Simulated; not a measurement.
## LaPb$_{3}$: an electron-density study

Space group Pm-3m; the calculation finds a residual pressure of about 3 GPa at this fixed cell.

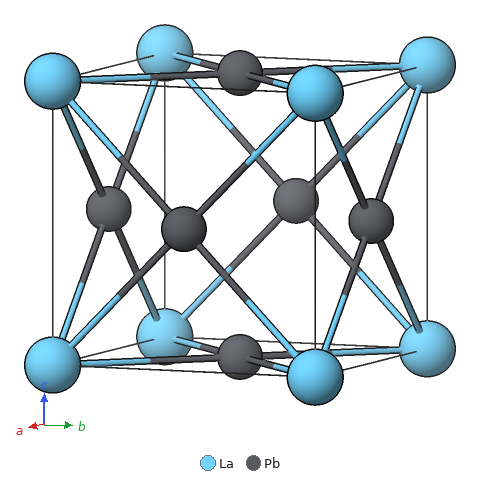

The conventional cell.

```
La Pb
1.0
     4.89300    0.00000    0.00000
     0.00000    4.89300    0.00000
     0.00000    0.00000    4.89300
La Pb
1 3
Direct
  0.00000 0.00000 0.00000
  0.00000 0.50000 0.50000
  0.50000 0.00000 0.50000
  0.50000 0.50000 0.00000
```

These are results of DFT PBE, scalar-relativistic, plane waves, PAW, not measurements.

Core electrons are frozen (PAW), so the maps are meaningful between the atoms, not at the nuclei.

## 1. Bonding charge

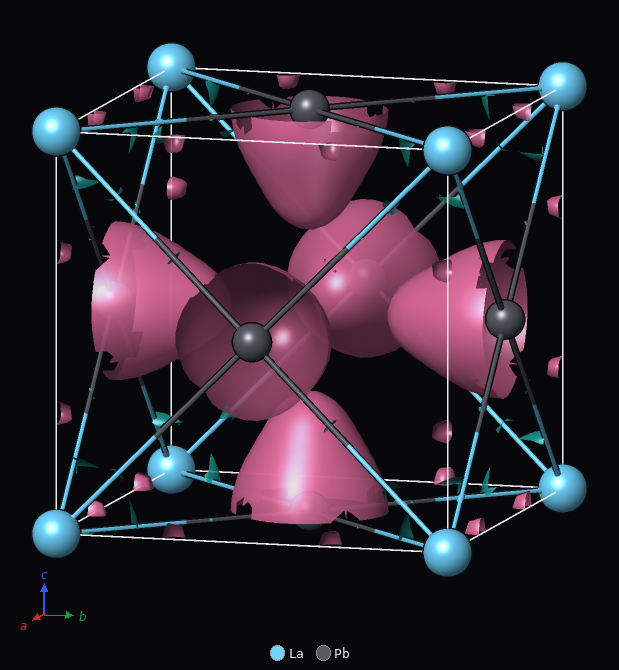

Bonding charge density, ρ(crystal) − Σ ρ(neutral atoms): teal surfaces at +0.015 and pink ones at −0.015 e/Å³, in the conventional cell seen slightly off an axis (the regions close to the nuclei are left out). Cores are masked to 1.0 Å (La) and 0.9 Å (Pb).

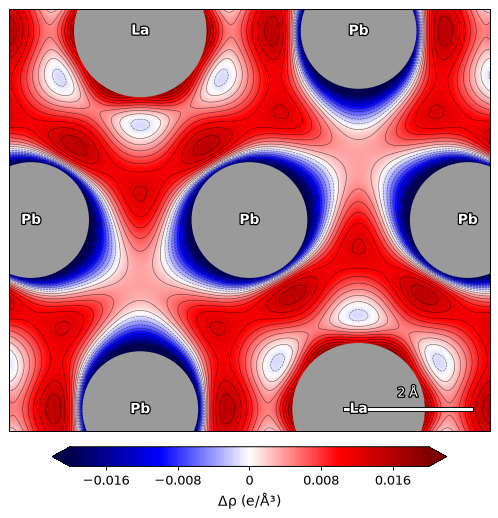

Also shown: a map on the (111) plane of the conventional cell, with grey discs over the atomic cores.

What does the deformation density say about the bonding?

Answer. La–Pb (3.46 Å): Δρ is +0.010 e/Å³ at the midpoint.
- Pb–Pb (3.46 Å): Δρ is +0.010 e/Å³ at the midpoint.
- Over the whole cell, outside the masked cores, the largest gain lies at the edge of the masked core of La, and the largest loss lies at the edge of the masked core of Pb.
- The rearranged charge, half the integral of |Δρ|, is about 0.13 e an atom.
- Bader charges: La +1.21 and Pb −0.40 e. Among metals such charges hang on how the charge between the atoms is shared out.

## 2. States by energy

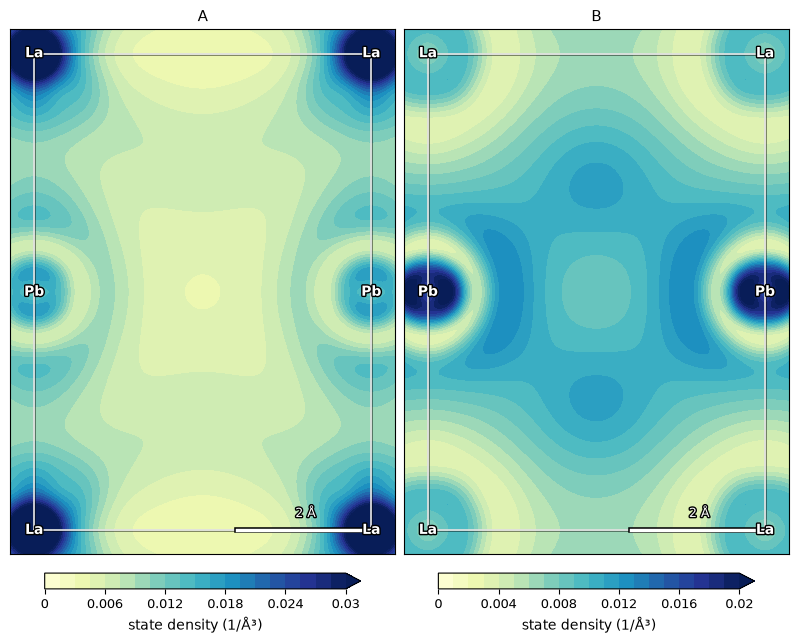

LaPb$_{3}$: densities of the states in two energy windows, on the (101) plane of the conventional cell.

Match the panels to the energy ranges (zero at the Fermi level): −4.4 to −2.9 eV and −1.2 to 0.0 eV.

Answer. Panel A: −1.2 to 0.0 eV, the filled states just under the Fermi level, mainly Pb 6p (60 %), La 5d (25 %) and Pb 6s (10 %).
Panel B: −4.4 to −2.9 eV, the lower third of the occupied valence band, mainly Pb 6p (75 %) and La 5d (10 %).
The characters are Löwdin shares on a minimal set of atomic orbitals.

## 3. Moving an atom

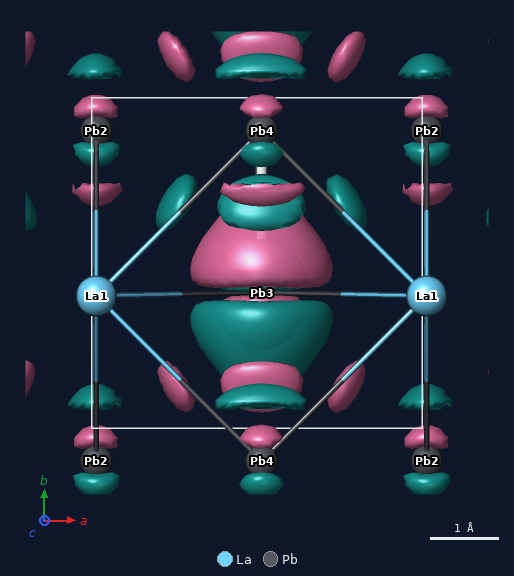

*Pb3 was moved by 0.05 Å along [0 1 0] in the axes of the cell drawn (arrow, not to scale). Change of the density less the rigid motion of the neutral atom's own density: teal surfaces at +0.001 and pink ones at −0.001 e/Å³, in the cell of the calculation (origin moved) seen along the c axis.*

Describe the electronic response.

Answer. About 0.03 e is rearranged in the cell. Outside the cores the largest gain lies at the edge of the masked core of Pb, and the largest loss lies there too, on other sides.

What restoring force does the calculation give for this move?

Answer. The force on it changes by 0.12 eV/Å along the move, against it: a stiffness of about 2.4 eV/Å² for this sublattice shift.

## 4. Change of volume

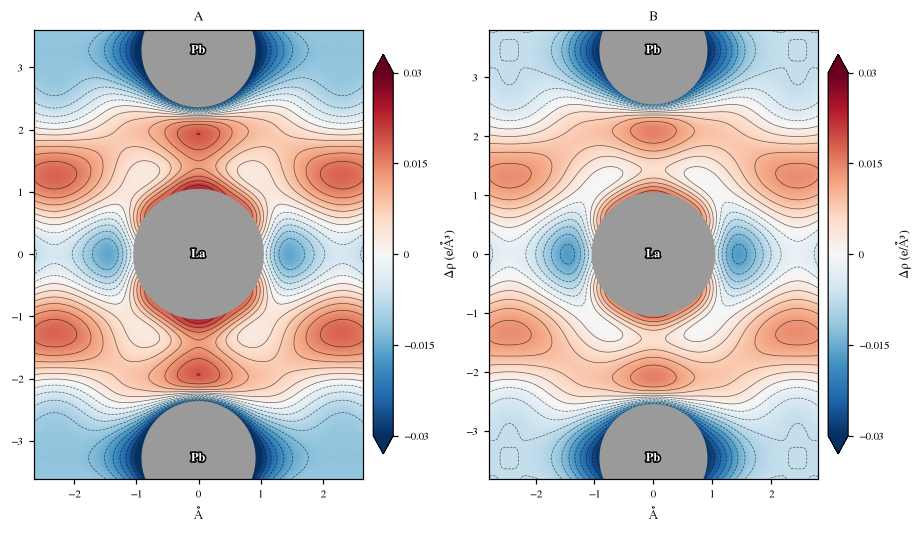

LaPb$_{3}$: deformation density on the (110) plane of the conventional cell at two volumes, with the same fractional coordinates and one colour scale. Grey discs cover the cores.

How do the two volumes compare, and how does the bonding charge respond?

Answer. B is the larger cell: A has 85 % of the volume of B.
- From B to A, La–Pb goes from 3.46 to 3.28 Å, and Δρ at its midpoint from +0.010 to +0.015 e/Å³.
- The pressure is 3 GPa in B and 17 GPa in A.
- The rearranged charge is 0.13 e an atom in B and 0.15 e in A.

## 5. Putting it together

The two pressures give a mean stiffness −ΔP/Δln V of about 85 GPa over this range, with the atoms held at their fractional positions.

Run times: 22 s (base cell), 9.4 s (state densities), 49 s (moved atom) and 19 s (scaled cell), on 1 thread of Arm Neoverse V1, with other jobs on the host.
